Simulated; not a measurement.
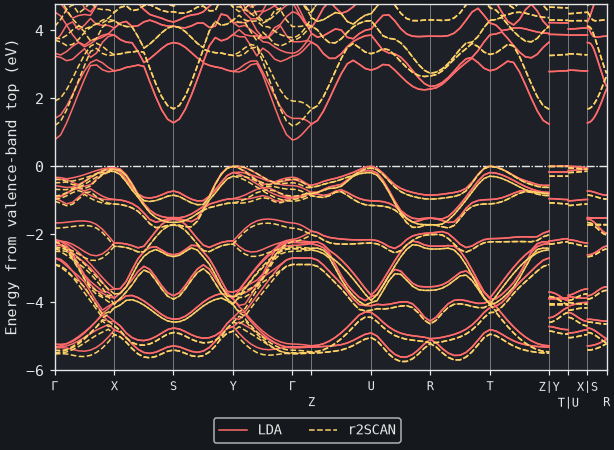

Band structures of Bi$_{2}$SO$_{2}$, space group Pnnm, 10 atoms in the cell (a = 3.88 Å, b = 11.96 Å, c = 3.84 Å, α = 90.00°, β = 90.00°, γ = 90.00°), by two methods on the same cell. Each is counted from its own valence-band top.

### What changes from one method to the other?

LDA gives a gap of 0.77 eV along the path and r2SCAN gives a gap of 1.19 eV along the path. Over the top 3 filled bands the two differ by 0.07 eV on average.

Settings. LDA: built-in PAW, no spin polarisation, no spin-orbit coupling, 7×3×7 k mesh, 420 eV cutoff, Fermi-Dirac smearing of 0.05 eV. r2SCAN: built-in PAW, no spin polarisation, no spin-orbit coupling, 7×3×7 k mesh, 500 eV cutoff, Fermi-Dirac smearing of 0.05 eV.

In reduced coordinates of the cell that was run, X is (0, 0, 0.5), S is (0.5, 0, 0.5), Y is (0.5, 0, 0), Z is (0, 0.5, 0), U is (0, 0.5, 0.5), R is (0.5, 0.5, 0.5) and T is (0.5, 0.5, 0). The cell is at −4 GPa in LDA and 0 GPa in r2SCAN. Spin-orbit coupling is left out, which matters for Bi. The PAW data sets were made with another functional. The cell comes from a database of computed structures, and whether it is the stable form of this composition wasn't checked.

Wall time of the runs with 10 atoms in the input: LDA band structure, 39 s on 4 threads of Arm Neoverse V1; r2SCAN band structure, 40 s on 4 threads of Arm Neoverse V2. The times give a sense of scale, and aren't a controlled comparison. The hosts were shared, and the program was a development build.
